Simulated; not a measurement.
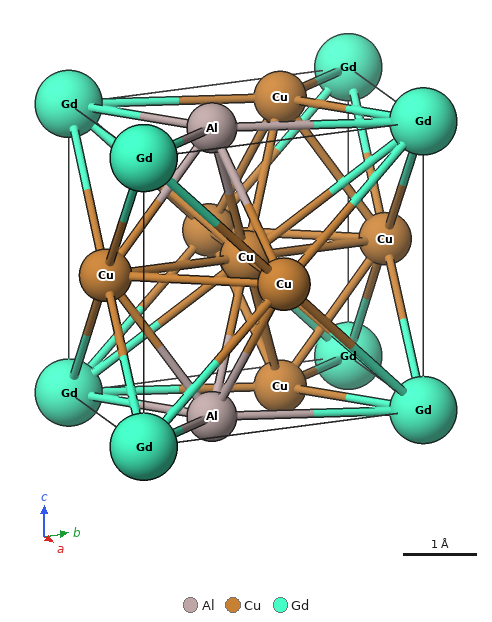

The structure as given in the input (ball-and-stick view of the cell of the calculation, seen slightly off an axis). An atom can appear more than once, as a periodic image.

## GdAlCu4: single-point calculation (part 1 of 2)

- system: GdAlCu4 (P-6m2, 6 atoms in the cell)
- method: DFT PBEsol, scalar-relativistic, plane waves, PAW, spin-polarised

The structure derives from a Materials Project entry. Figures and captions count atoms from 1; the log counts them from 0 in places.

What the program printed:
```
Gd: projections on atomic orbitals take those of the free atom [Kr 4d10] 4f7 5s2 5p6 5d1 6s2, of charge +0.00 (hamiltonian.pseudopotentials.projection_atoms); the dataset's partial waves leave at most 2.5e-4 of an orbital's norm unspanned inside its sphere
Engine: dft, x86_64-unknown-linux-gnu
Pseudopotentials: kind: paw
Pseudopotential: Al, paw, valence charge 3, recommended cutoff 420 eV (normal), Al.paw
Pseudopotential: Cu, paw, valence charge 19, recommended cutoff 420 eV (normal), Cu.paw
Pseudopotential: Gd, paw, valence charge 18, recommended cutoff 420 eV (normal), Gd.paw
Functional definition: PBEsol
  exchange = pbesol_x
  correlation = pbesol_c
Crystal: 6 atoms, lattice volume = 92.920 Å³
Basis set: ecut = 420 eV, 1807 PW (Γ), exchange–correlation on 72×72×54 points (8 copies of the dense FFT grid, shifted against one another)
Bands: 63, of which v1, the nominal top of the filled ones, is band 49 counted from 1 (48 counted from 0)
Symmetry: 12 space group operations
Space group: P-6m2 (ITA 187), of the structure as read, at distance tolerance 4.5e-5 Å
Magnetic group: BNS 187.209 (UNI 1439), of the structure as read, at distance tolerance 4.5e-5 Å
k-points: 21 of 144 (time reversal used)
Non-local potential: Al, projectors of the file, l = 0: 2, l = 1: 2, l = 2: 1
Non-local potential: Cu, projectors of the file, l = 0: 3, l = 1: 2, l = 2: 3, l = 3: 1
Non-local potential: Gd, projectors of the file, l = 0: 3, l = 1: 2, l = 2: 2, l = 3: 3
PAW form: soft (Blöchl's): semilocal exchange-correlation on the pseudo side does not see the compensation charge
PAW frozen core: Al, regenerated for the run's functional, and the local potential with it (the file was generated under x = pbe(κ = 0.804, μ = 0.2195149727645171), c = pbe(β = 0.06672455060314922))
PAW frozen core: Cu, regenerated for the run's functional, and the local potential with it (the file was generated under x = pbe(κ = 0.804, μ = 0.2195149727645171), c = pbe(β = 0.06672455060314922))
PAW frozen core: Gd, regenerated for the run's functional, and the local potential with it (the file was generated under x = pbe(κ = 0.804, μ = 0.2195149727645171), c = pbe(β = 0.06672455060314922))
PAW one-centre angular grid: Al, 110 points (default); XC on 64 Gauss nodes
PAW one-centre angular grid: Cu, 590 points (default); XC on 64 Gauss nodes
PAW one-centre angular grid: Gd, 590 points (default); XC on 64 Gauss nodes
Initial density: superposition of atomic densities (chi_scale 0.1, normalization cell, long waves kept (reshape's long-wave potential 0.00 eV rms))
Starting moments: Σ|m| = 7 μB on 1 of 6 sites
Initial wavefunctions: pseudopotential atomic-orbital guess
Functional: x = pbesol(κ = 0.804, μ = 0.12345679012345678), c = pbesol(β = 0.046)
SCF iter   1: F=—  HF=-36149.195559 eV  |F-HF|=—  |Δ(HF+E_count)|=         —  Δρ=6.34e-1 (↑4.51e-1 ↓6.34e-1)  dr2=1.11e3  dr2_m=2.53e1  M=0.752 μB ∫|m|=1.400 μB  β_m=0.02  ethr=3.10e-3  ⟨swp⟩=5.7  Hψ=8879  notcnv=0  defer=5
Mixer restart at iter 1: flushing history
preconditioner: auto → Kerker (q_TF=auto, 2.748 Å⁻¹)  [metal: Δε(μ)=0.003 eV  Ē_g=7.890 eV  σ=0.100 eV  W_gap=0.02  n_scr=26 (ndim 8)  ℏωp=30.6 eV  f_vac=0.000  D(μ)=18.94/eV (n_scr^D=354)]
spin=Collinear: Kerker preconditioning applied to the charge; magnetization (m = ρ↑ − ρ↓) channel mixes plain (no charge-response kernel on spin).
SCF iter   2: F=—  HF=-36127.053266 eV  |F-HF|=—  |Δ(HF+E_count)|=    2.21e1  Δρ=5.70e-1 (↑3.88e-1 ↓5.70e-1)  dr2=8.77e2  dr2_m=2.22e1  M=0.835 μB ∫|m|=1.258 μB  β_m=0.03  ethr=3.10e-3  ⟨swp⟩=2.6  Hψ=4507  notcnv=0  defer=214
Mixer restart at iter 2: flushing history
SCF iter   3: F=—  HF=-36115.672719 eV  |F-HF|=—  |Δ(HF+E_count)|=    1.14e1  Δρ=2.50e-1 (↑1.92e-1 ↓2.50e-1)  dr2=8.01e1  dr2_m=1.96e1  M=8.325 μB ∫|m|=8.356 μB  β_m=0.11  ethr=3.10e-3  ⟨swp⟩=2.8  Hψ=4460  notcnv=0  defer=224
Mixer restart at iter 3: flushing history
SCF iter   4: F=—  HF=-36113.463344 eV  |F-HF|=—  |Δ(HF+E_count)|=    2.21e0  Δρ=2.18e-1 (↑1.66e-1 ↓2.18e-1)  dr2=5.65e1  dr2_m=1.62e1  M=8.236 μB ∫|m|=8.265 μB  β_m=0.16  ethr=3.10e-3  ⟨swp⟩=2.3  Hψ=3464  notcnv=0  defer=189
Mixer restart at iter 4: flushing history
SCF iter   5: F=—  HF=-36111.293367 eV  |F-HF|=—  |Δ(HF+E_count)|=    2.17e0  Δρ=1.81e-1 (↑1.36e-1 ↓1.81e-1)  dr2=3.58e1  dr2_m=1.21e1  M=8.055 μB ∫|m|=8.086 μB  β_m=0.24  ethr=3.10e-3  ⟨swp⟩=2.4  Hψ=3854  notcnv=0  defer=189
Mixer restart at iter 5: flushing history
SCF iter   6: F=—  HF=-36109.250139 eV  |F-HF|=—  |Δ(HF+E_count)|=    2.04e0  Δρ=1.38e-1 (↑1.03e-1 ↓1.38e-1)  dr2=1.94e1  dr2_m=7.52e0  M=7.812 μB ∫|m|=7.844 μB  β_m=0.38  ethr=3.10e-3  ⟨swp⟩=2.5  Hψ=4183  notcnv=0  defer=238
Mixer restart at iter 6: flushing history
SCF iter   7: F=—  HF=-36107.463998 eV  |F-HF|=—  |Δ(HF+E_count)|=    1.79e0  Δρ=8.76e-2 (↑6.50e-2 ↓8.76e-2)  dr2=8.52e0  dr2_m=3.11e0  M=7.572 μB ∫|m|=7.608 μB  β_m=0.73  ethr=3.10e-3  ⟨swp⟩=2.1  Hψ=3948  notcnv=0  defer=238
Mixer restart at iter 7: flushing history
SCF iter   8: F=—  HF=-36106.297285 eV  |F-HF|=—  |Δ(HF+E_count)|=    1.17e0  Δρ=2.95e-2 (↑2.67e-2 ↓2.95e-2)  dr2=2.93e0  dr2_m=1.95e-1  M=7.277 μB ∫|m|=7.323 μB  β_m=0.30  ethr=3.10e-3  ⟨swp⟩=2.3  Hψ=4715  notcnv=0  defer=202
Mixer restart at iter 8: flushing history
spin-set hold released at iteration 8 (site moments contracting): the magnetisation degrees of freedom join the quasi-Newton model from the next iteration; the mixer history was flushed
SCF iter   9: F=—  HF=-36107.531611 eV  |F-HF|=—  |Δ(HF+E_count)|=    1.23e0  Δρ=3.08e-2 (↑1.70e-2 ↓3.08e-2)  dr2=1.14e0  dr2_m=2.81e-1  M=7.402 μB ∫|m|=7.451 μB  β_m=0.65  ethr=3.02e-3  ⟨swp⟩=2.0  Hψ=3441  notcnv=0  defer=202
SCF iter  10: F=—  HF=-36115.600132 eV  |F-HF|=—  |Δ(HF+E_count)|=    8.07e0  Δρ=5.67e-1 (↑1.10e-1 ↓5.67e-1)  dr2=3.86e2  dr2_m=6.43e1  M=1.181 μB ∫|m|=1.330 μB  β_m=0.36  ethr=1.18e-3  ⟨swp⟩=3.5  Hψ=6600  notcnv=0  defer=260  recentre
SCF iter  11: F=—  HF=-36109.032098 eV  |F-HF|=—  |Δ(HF+E_count)|=    6.57e0  Δρ=2.31e-2 (↑1.15e-2 ↓2.31e-2)  dr2=7.40e-1  dr2_m=6.86e-2  M=7.382 μB ∫|m|=7.429 μB  β_m=0.61  ethr=1.18e-3  ⟨swp⟩=3.7  Hψ=5575  notcnv=0  defer=308
SCF iter  12: F=—  HF=-36109.169551 eV  |F-HF|=—  |Δ(HF+E_count)|=   1.37e-1  Δρ=2.32e-2 (↑6.73e-3 ↓2.32e-2)  dr2=6.93e-1  dr2_m=9.39e-2  M=7.371 μB ∫|m|=7.417 μB  β_m=0.81  ethr=7.63e-4  ⟨swp⟩=2.4  Hψ=3478  notcnv=0  defer=245
SCF iter  13: F=—  HF=-36109.160867 eV  |F-HF|=—  |Δ(HF+E_count)|=   8.68e-3  Δρ=2.22e-2 (↑5.09e-3 ↓2.22e-2)  dr2=5.77e-1  dr2_m=1.02e-1  M=7.359 μB ∫|m|=7.405 μB  β_m=0.60  ethr=7.14e-4  ⟨swp⟩=2.0  Hψ=3315  notcnv=0  defer=245
SCF iter  14: F=—  HF=-36109.146993 eV  |F-HF|=—  |Δ(HF+E_count)|=   1.39e-2  Δρ=2.11e-2 (↑3.79e-3 ↓2.11e-2)  dr2=5.21e-1  dr2_m=9.40e-2  M=7.360 μB ∫|m|=7.406 μB  β_m=0.49  ethr=5.95e-4  ⟨swp⟩=2.0  Hψ=2703  notcnv=0  defer=245
SCF iter  15: F=—  HF=-36109.125932 eV  |F-HF|=—  |Δ(HF+E_count)|=   2.11e-2  Δρ=1.92e-2 (↑3.49e-3 ↓1.92e-2)  dr2=4.35e-1  dr2_m=7.80e-2  M=7.359 μB ∫|m|=7.404 μB  β_m=0.34  ethr=5.37e-4  ⟨swp⟩=1.5  Hψ=2577  notcnv=0  defer=245
SCF iter  16: F=—  HF=-36109.070871 eV  |F-HF|=—  |Δ(HF+E_count)|=   5.51e-2  Δρ=1.29e-2 (↑2.31e-3 ↓1.29e-2)  dr2=2.06e-1  dr2_m=3.44e-2  M=7.355 μB ∫|m|=7.400 μB  β_m=0.21  ethr=4.49e-4  ⟨swp⟩=2.0  Hψ=3053  notcnv=0  defer=245
SCF iter  17: F=—  HF=-36109.036997 eV  |F-HF|=—  |Δ(HF+E_count)|=   3.39e-2  Δρ=6.63e-3 (↑1.49e-3 ↓6.63e-3)  dr2=6.42e-2  dr2_m=8.70e-3  M=7.349 μB ∫|m|=7.393 μB  β_m=0.17  ethr=2.12e-4  ⟨swp⟩=2.0  Hψ=3148  notcnv=0  defer=245
SCF iter  18: F=—  HF=-36109.022920 eV  |F-HF|=—  |Δ(HF+E_count)|=   1.41e-2  Δρ=1.70e-3 (↑6.60e-4 ↓1.70e-3)  dr2=1.60e-3  dr2_m=8.77e-4  M=7.329 μB ∫|m|=7.372 μB  β_m=0.58  ethr=6.62e-5  ⟨swp⟩=2.1  Hψ=4240  notcnv=0  defer=247
SCF iter  19: F=—  HF=-36109.024245 eV  |F-HF|=—  |Δ(HF+E_count)|=   1.33e-3  Δρ=1.38e-3 (↑2.94e-4 ↓1.38e-3)  dr2=2.68e-3  dr2_m=4.22e-4  M=7.340 μB ∫|m|=7.384 μB  β_m=0.59  ethr=1.65e-6  ⟨swp⟩=2.0  Hψ=4288  notcnv=0  defer=247
SCF iter  20: F=—  HF=-36109.024047 eV  |F-HF|=—  |Δ(HF+E_count)|=   1.99e-4  Δρ=1.00e-3 (↑7.35e-4 ↓1.00e-3)  dr2=2.23e-3  dr2_m=1.36e-4  M=7.338 μB ∫|m|=7.383 μB  β_m=0.49  ethr=1.65e-6  ⟨swp⟩=2.0  Hψ=3761  notcnv=0  defer=247
SCF iter  21: F=—  HF=-36109.023760 eV  |F-HF|=—  |Δ(HF+E_count)|=   2.87e-4  Δρ=5.29e-4 (↑1.37e-4 ↓5.29e-4)  dr2=2.83e-4  dr2_m=4.63e-5  M=7.334 μB ∫|m|=7.379 μB  β_m=0.55  ethr=1.65e-6  ⟨swp⟩=2.0  Hψ=3729  notcnv=0  defer=247
SCF iter  22: F=—  HF=-36109.023712 eV  |F-HF|=—  |Δ(HF+E_count)|=   4.74e-5  Δρ=1.58e-4 (↑1.08e-4 ↓1.58e-4)  dr2=3.92e-5  dr2_m=5.63e-6  M=7.337 μB ∫|m|=7.382 μB  β_m=0.62  ethr=2.91e-7  ⟨swp⟩=2.0  Hψ=3615  notcnv=0  defer=247
SCF iter  23: F=—  HF=-36109.023714 eV  |F-HF|=—  |Δ(HF+E_count)|=   1.39e-6  Δρ=1.42e-4 (↑1.10e-4 ↓1.42e-4)  dr2=4.26e-5  dr2_m=1.72e-6  M=7.337 μB ∫|m|=7.382 μB  β_m=0.46  ethr=4.05e-8  ⟨swp⟩=2.0  Hψ=3701  notcnv=0  defer=247
SCF iter  24: F=—  HF=-36109.023707 eV  |F-HF|=—  |Δ(HF+E_count)|=   6.38e-6  Δρ=2.75e-5 (↑2.10e-5 ↓2.75e-5)  dr2=2.44e-6  dr2_m=3.26e-8  M=7.337 μB ∫|m|=7.382 μB  β_m=0.42  ethr=4.05e-8  ⟨swp⟩=2.0  Hψ=3406  notcnv=0  defer=247
SCF iter  25: F=—  HF=-36109.023707 eV  |F-HF|=—  |Δ(HF+E_count)|=   2.98e-7  Δρ=1.80e-5 (↑1.15e-5 ↓1.80e-5)  dr2=4.63e-7  dr2_m=1.30e-7  M=7.337 μB ∫|m|=7.382 μB  β_m=0.71  ethr=2.51e-9  ⟨swp⟩=2.0  Hψ=3836  notcnv=0  defer=247
SCF iter  26: F=—  HF=-36109.023707 eV  |F-HF|=—  |Δ(HF+E_count)|=  9.24e-10  Δρ=8.89e-6 (↑8.89e-6 ↓8.48e-6)  dr2=2.49e-7  dr2_m=6.08e-9  M=7.337 μB ∫|m|=7.382 μB  β_m=0.83  ethr=4.77e-10  ⟨swp⟩=2.0  Hψ=3540  notcnv=0  defer=247
SCF iter  27: F=-36109.023707 eV  HF=-36109.023707 eV  |F-HF|=2.90e-8  |Δ(HF+E_count)|=   2.99e-8  Δρ=2.78e-6 (↑2.00e-6 ↓2.78e-6)  dr2=2.46e-8  dr2_m=6.34e-10  M=7.337 μB ∫|m|=7.383 μB  ethr=1.03e-10  ⟨swp⟩=10.0  Hψ=12310  notcnv=0
SCF 1 converged in 27 iterations: F = -36109.023707 eV  dr2 = 2.46e-8
  greatest PAW one-centre occupation: 1.000 electrons in one spin orbital (limit 2), on the Cu atom at site 1 (counted from 0), in its partial waves of l = 0
```

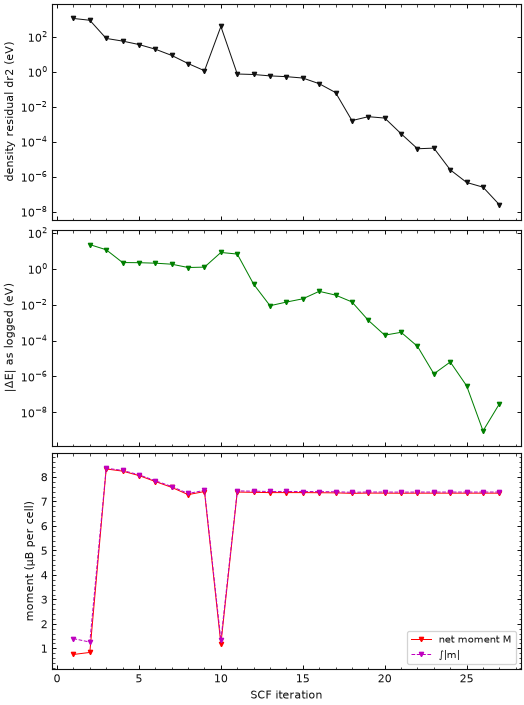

Convergence of the self-consistent field: density residual dr2, size of the energy change and magnetic moment against the SCF iteration. The residual comes down, with one marked jump up, by a factor of about 300, at step 10. The net moment goes from 0.8 to 7.3 μB per cell.

```
SCF converged after 27 iterations
Magnetization: 7.3374 μB (52.1687 up, 44.8313 down)
Absolute magnetization: 7.3887 μB (∫|ρ↑−ρ↓|, with the PAW one-centre terms)
Spin contamination: 0.0504 ħ² per cell (⟨S²⟩ above its minimum at these occupations)
Per-site moments (μB) at R_I (Å): [(0.004352957385147523, 1.035894916806211), (0.013264584578247805, 1.0313957526719626), (0.017155451391123348, 1.0313957526719628), (0.01715545139112385, 1.0313957526719626), (0.017155451391124274, 1.0313957526719626), (7.00879305141878, 1.2288380940118067)]
Free energy (F): -36109.023707 eV
Harris-Foulkes:  -36109.023707 eV  (|F-HF|=2.90e-8)
Internal energy: -36109.011453 eV  (E = F + TS)
E sigma→0 (E₀):  -36109.017580 eV
Entropy (-TS):   -0.012254 eV (-2.042 meV/atom)
Fermi energy:    14.184665 eV
```

Run time: the PBEsol single point behind this (6 atoms in its input) took 5.5 s (wall time) on 8 threads of Intel Xeon 6975P-C (Granite Rapids), with a peak memory of 0.73 GiB. The command was `dft run input.yaml --threads 8 --pin off --max-ram 14336MiB --backend cpu --events-out ev --progress --plain --runs-dir out`. The host was shared, so the time is rough. The program was a development build.
